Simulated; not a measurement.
Ru: geometry relaxation (part 2 of 2)

Continued. System: Ru (P6₃/mmc, 2 atoms in the cell). Method: DFT PBE, scalar-relativistic, plane waves, PAW, no spin polarisation; cutoff 420 eV, 18×18×10 k-mesh, Gaussian smearing of 0.1 eV. The structure derives from a Materials Project entry. It belongs to a series of runs on one base structure; here: relaxed at -3 GPa.

Geometry of the input (Å; fractional positions):
```
2.7457  0.0000  0.0000
-1.3729  2.3779  0.0000
0.0000  0.0000  4.3374
Ru 0.3333  0.6667  0.2500
Ru 0.6667  0.3333  0.7500
```

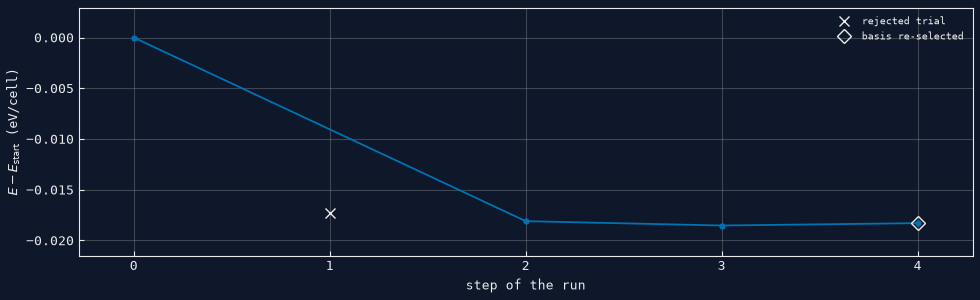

*Progress of the relaxation, step by step (the first geometry is step 0 here and step 1 in the log).*

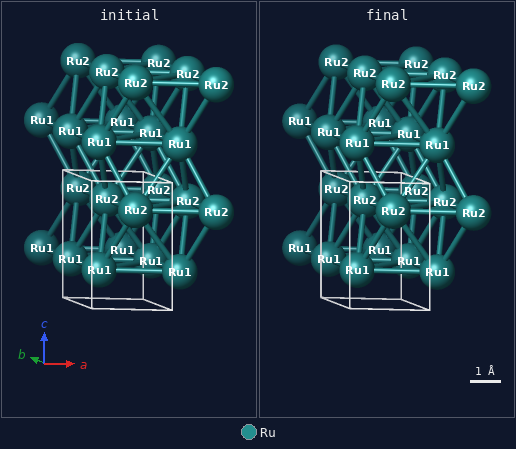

*Before (left) and after (right) the relaxation, at one scale (ball-and-stick view of the cell of the calculation, repeated 2 × 3 × 2, seen slightly off an axis).*

The energy falls by 18.5 meV per cell of the calculation in 3 geometry steps. All forces vanish by symmetry, so only the cell relaxes. Pressure: −8.24 GPa at the start and −2.99 GPa at the end. The line search rejected the trial step at point 1 (counted from 0) and went back. The atoms keep their places relative to the cell (all moves are under 0.005 Å). Cell: a = b 2.746 → 2.730 Å (−0.6 %), c 4.337 → 4.309 Å (−0.7 %). Volume −1.8 %. Distances before and after: Ru1–Ru2 2.686 → 2.669 Å, Ru1–Ru1 2.746 → 2.730 Å. The space group stays P6_3/mmc (No. 194). A last SCF at the same geometry on a re-selected plane-wave basis shifts the energy by +0.2 meV per cell of the calculation. (Atoms are counted from 1 in the order of the input.)

```
basis re-selected at this cell: Δ(F+E_penalty+E_count) = +2.332e-4 eV, ΔP = +0.013 GPa vs the last step (what re-selecting the basis moved, of the pressure what is left beyond the Pulay correction that the steps carried, after the strain that the cell walked since its last selection, with what the two solves' SCF thresholds leave and, on support functions, any second-order correction that the steps lacked; it is no measure of the basis error at this ecutwfc). This SCF's stress stands 7.52e-2 GPa from its target on what of the cell is left free (relax.cell.stress_tol is 8.00e-2 GPa) and its largest allowed force component is 4.39e-17 eV/Å (relax.f_tol is 8.00e-3 eV/Å): within both
SCF converged after 6 iterations
Free energy (F): -11757.377768 eV
Harris-Foulkes:  -11757.377768 eV  (|F-HF|=0.00e0)
Internal energy: -11757.368314 eV  (E = F + TS)
E sigma→0 (E₀):  -11757.373041 eV
Entropy (-TS):   -0.009454 eV (-4.727 meV/atom)
Fermi energy:    22.845415 eV
--- Per-component energies (eV) ---
  E_band       = -125.365303
  E_kinetic    = 1026.914780
  E_local      = -2564.745952  (includes V_loc(G=0)·N_el)
  E_nonlocal   = 685.773100
  E_hartree    = 823.827869
  E_xc         = -380.711146
  E_vxc        = -477.933733  (∫ρ·V_xc dr)
  E_paw        = -6921.257385  (= ΣΔE_a)
  E_vpaw       = -443.028861  (= ΣTr[D̂ρ^β])
  E_aug_tail   = -0.000372  (compensation charges beyond the density's cutoff)
  E_ewald      = -4427.169207
  E_smearing   = -0.009454  (= −TS)
  E_closure    = -0.000000  (closes the sum)
  Σ components = -11757.377768   (vs F -11757.377768, Δ=0.00e0)
--- Forces (eV/Å), atoms counted from 1 ---
  atom   1  Ru     0.00000000    -0.00000000    -0.00000000
  atom   2  Ru    -0.00000000     0.00000000     0.00000000
  max |Σ_I F_I| component: 2.31e-17 eV/Å
--- Stress (GPa, compression-positive) ---
       -3.021013       0.000000       0.000000
       -0.000000      -3.021013      -0.000000
        0.000000      -0.000000      -2.924751
  P = ⅓ Tr σ = -2.9889 GPa (-29.889 kbar)
--- Band table (eV; the first three rows and the last of 222) ---
  k-point 0: bands = ["-50.2342", "-50.0465", "-20.6853", "-19.8190", "-19.8190", "-19.6585", "-19.6585", "-19.6185", "15.0050", "16.8310", "20.3448", "20.3448", "20.5367", "21.0062", "21.0062", "21.4906", "21.4906", "23.9944", "23.9944", "24.1436"]
  k-point 1: bands = ["-50.2296", "-50.0511", "-20.6603", "-19.8151", "-19.8151", "-19.6625", "-19.6625", "-19.6459", "15.1151", "16.8667", "20.2757", "20.2757", "20.4819", "20.9409", "20.9409", "21.6453", "21.6453", "23.7665", "24.0011", "24.0011"]
  k-point 2: bands = ["-50.2165", "-50.0646", "-20.5875", "-19.8038", "-19.8038", "-19.7248", "-19.6740", "-19.6740", "15.4334", "16.9620", "20.1552", "20.1552", "20.3355", "20.7706", "20.7706", "22.0142", "22.0142", "22.8547", "23.9924", "23.9924"]
  k-point 221: bands = ["-50.0338", "-50.0338", "-20.4595", "-20.4595", "-20.2119", "-20.2119", "-19.8012", "-19.8012", "18.3066", "18.3066", "18.8721", "18.8721", "20.2150", "20.2150", "21.7139", "21.7139", "24.0316", "24.0316", "31.0762", "31.0762"]
--- Relaxed structure (4 steps of the walk, 3 accepted, 1 SCFs on fresh bases) ---
  F+E_penalty+E_count = -11757.37776818 eV   max|allowed force component| = 4.395e-17 eV/Å   (the final SCF, on the basis selected at the relaxed cell)
  cell:  # Å, volume = 27.8018 Å³
    - [2.7295425065214225, -2.8697262167445746e-11, 6.66741422919447e-30]
    - [-1.3647712532358585, 2.363853151371352, -5.491325611311431e-19]
    - [1.4616549793630873e-33, -1.0016600795339209e-18, 4.308859387110925]
  atoms:
    - { symbol: Ru, position: [0.33333333333333326, 0.6666666666666666, 0.25] }
    - { symbol: Ru, position: [0.6666666666666667, 0.33333333333333337, 0.75] }
```

Trajectory as extended XYZ (Å, eV, eV/Å), 5 frames, from step=1 to step=5:
```
2
Lattice="2.7457 0.0000 0.0000 -1.3729 2.3779 0.0000 0.0000 0.0000 4.3374" Properties=species:S:1:pos:R:3:forces:R:3 step=1 energy=-11757.35948 pressure_GPa=-8.24
Ru    0.0000    1.5852    1.0844    0.0000   0.0000   0.0000
Ru    1.3729    0.7926    3.2531    0.0000   0.0000   0.0000
2
Lattice="2.7079 0.0000 0.0000 -1.3540 2.3451 0.0000 0.0000 0.0000 4.2820" Properties=species:S:1:pos:R:3:forces:R:3 step=2 energy=-11757.37679 pressure_GPa=3.92 accepted=F
Ru    0.0000    1.5634    1.0705    0.0000   0.0000   0.0000
Ru    1.3540    0.7817    3.2115    0.0000   0.0000   0.0000
2
Lattice="2.7300 0.0000 0.0000 -1.3650 2.3642 0.0000 0.0000 0.0000 4.3109" Properties=species:S:1:pos:R:3:forces:R:3 step=3 energy=-11757.37757 pressure_GPa=-3.24
Ru    0.0000    1.5761    1.0777    0.0000   0.0000   0.0000
Ru    1.3650    0.7881    3.2332    0.0000   0.0000   0.0000
2
Lattice="2.7295 0.0000 0.0000 -1.3648 2.3639 0.0000 0.0000 0.0000 4.3089" Properties=species:S:1:pos:R:3:forces:R:3 step=4 energy=-11757.37800 pressure_GPa=-3.00
Ru    0.0000    1.5759    1.0772    0.0000   0.0000   0.0000
Ru    1.3648    0.7880    3.2316    0.0000   0.0000   0.0000
2
Lattice="2.7295 0.0000 0.0000 -1.3648 2.3639 0.0000 0.0000 0.0000 4.3089" Properties=species:S:1:pos:R:3:forces:R:3 step=5 energy=-11757.37777 pressure_GPa=-2.99
Ru    0.0000    1.5759    1.0772    0.0000   0.0000   0.0000
Ru    1.3648    0.7880    3.2316    0.0000   0.0000   0.0000
```

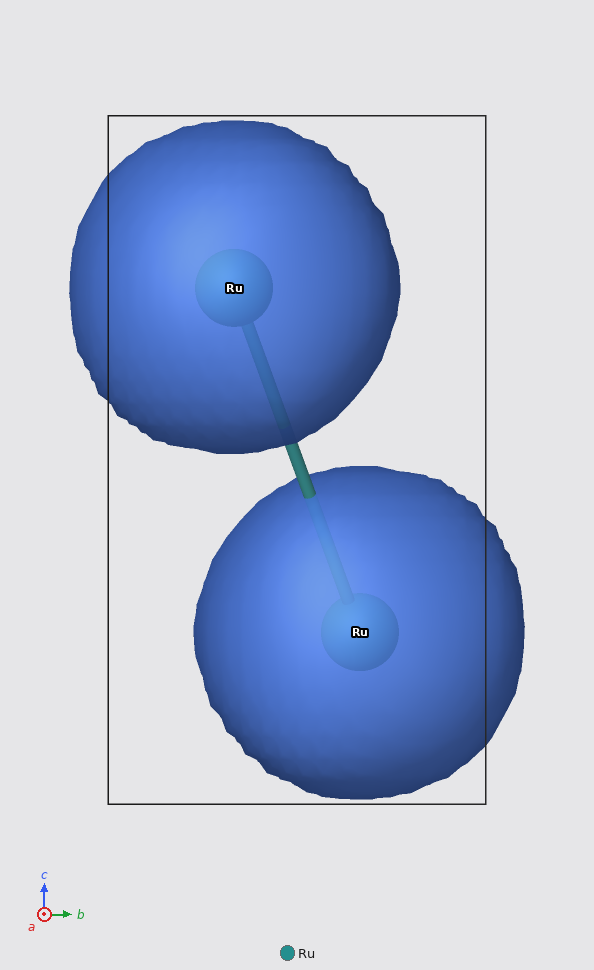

*Isosurface of the valence pseudo-density at 0.6 e/Å³ (blue), seen along the a axis. Sticks mark near contacts. The outline is the cell set on symmetry axes.*

At this value the density breaks into separate islands; it holds about 80 % of the electrons treated as valence (semicore included). It is pinched off along the Ru–Ru (2.67 Å) and Ru–Ru (2.73 Å) contacts. On the grid the lowest density along these lines, outside the cores, is 0.41 e/Å³ (Ru–Ru, 2.67 Å) and 0.37 e/Å³ (Ru–Ru, 2.73 Å). The plotted fields are those of the smooth pseudo-waves, so they aren't physical inside the PAW spheres.

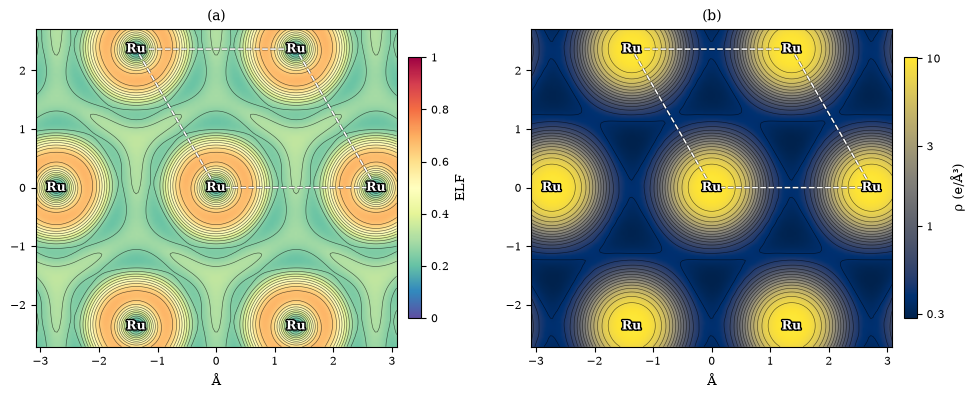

*(a) electron localisation function; (b) valence pseudo-density on the (001) plane of the conventional cell.*

Ru–Ru (2.73 Å): the density is about 0.37 e/Å³ at the midpoint; the ELF is about 0.30 at the midpoint (no shared electron pair). Away from the nuclei the density in this plane falls to 0.28 e/Å³ at its lowest. The strong features right at Ru lie inside the PAW spheres (semicore, d or f shells) and say nothing about bonding.

Cost: the run behind this (2 atoms in its input) took 24 s on one thread of Intel Xeon Platinum 8488C (Sapphire Rapids), with a peak memory of 0.46 GiB. Launch command: `dft run input.yaml --threads 1 --pin off --max-ram 2560MiB --backend cpu --events-out ev --progress --plain --runs-dir out`. The host was shared, and the program was a development build.
